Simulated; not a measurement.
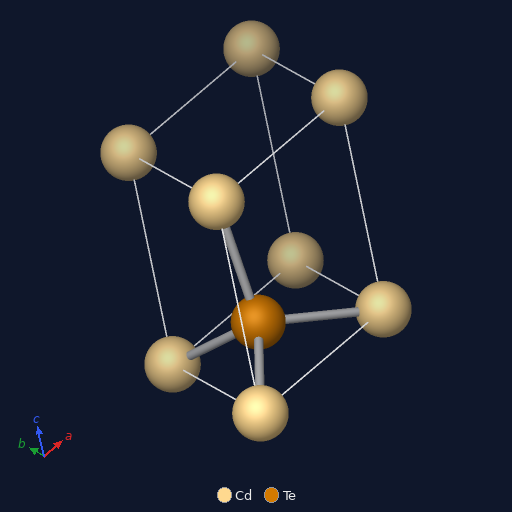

System: interstitial (added Cd) in CdTe. The picture shows the cell.

Structure:
```yaml
crystal:
  lattice:
    - [0.00000, 3.30960, 3.30960]
    - [3.30960, 0.00000, 3.30960]
    - [3.30960, 3.30960, 0.00000]
  atoms:
    - { symbol: Cd, position: [0.00000, 0.00000, 0.00000] }
    - { symbol: Te, position: [0.25000, 0.25000, 0.25000] }
```

Computed with an electronic-structure code: charge states of a point defect in a periodic supercell, each relaxed, energies over the elements' standard states with the Fermi level at the host's valence band top, point-charge and potential alignment terms added, no band filling term, levels over that top; plane waves with PAW datasets; energies extrapolated to zero smearing. Level: PBE, allowed.

```csv
setting,value
host atoms in supercell,32
wave cutoff,420 eV
k mesh,2×2×2
occupations,Gaussian
smearing width,0.01 eV
k shift,"(0.5, 0.5, 0.5) (mesh steps)"
start displacement,0 Å
defect kind,interstitial
added element,Cd
defect place,"(0.75, 0.75, 0.75) (fraction of the host cell vector)"
host gap,0.584 eV
static dielectric xx yy zz,"(12.6, 12.6, 12.6)"
```

Describe the result: the formation energy of each charge state against the Fermi level.

The stable charge changes at 0.54 eV (+2/+1) above the valence band top. Of the charges run, the lowest is +2 at the valence band top, +2 at mid-gap and +1 at the conduction band bottom, 0.58 eV higher. With the Fermi level at mid-gap the formation energy is 0.8 eV against the elements' standard states.

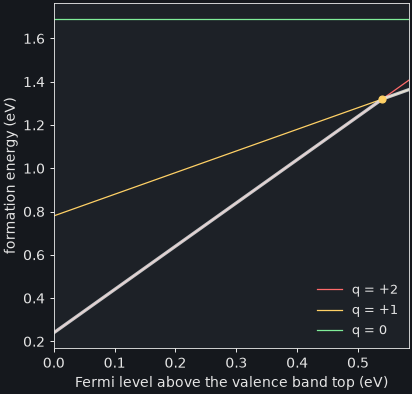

The thick line follows the lowest charge state; the axis spans the host's computed gap.

Caveats: charged cell in a neutralising background; coarse k mesh; fractional moment from partly filled bands; narrow smearing for a metal; small supercell; symmetry that the supercell leaves at the site kept.

Wall-clock times: PBE single point (32 atoms), 12 s on 4 threads of Intel Xeon 6975P-C (Granite Rapids); PBE relaxation (3 runs, 33 atoms), 1.7 to 4.1 min each on 4 threads of Intel Xeon Platinum 8259CL (Skylake/Cascade Lake). Launch command: `dft run input.yaml --threads 4 --pin off --max-ram 10240MiB --backend cpu --events-out ev --progress --plain --runs-dir out`. This isn't a like-for-like benchmark. The machines were shared, and the program was a development build.
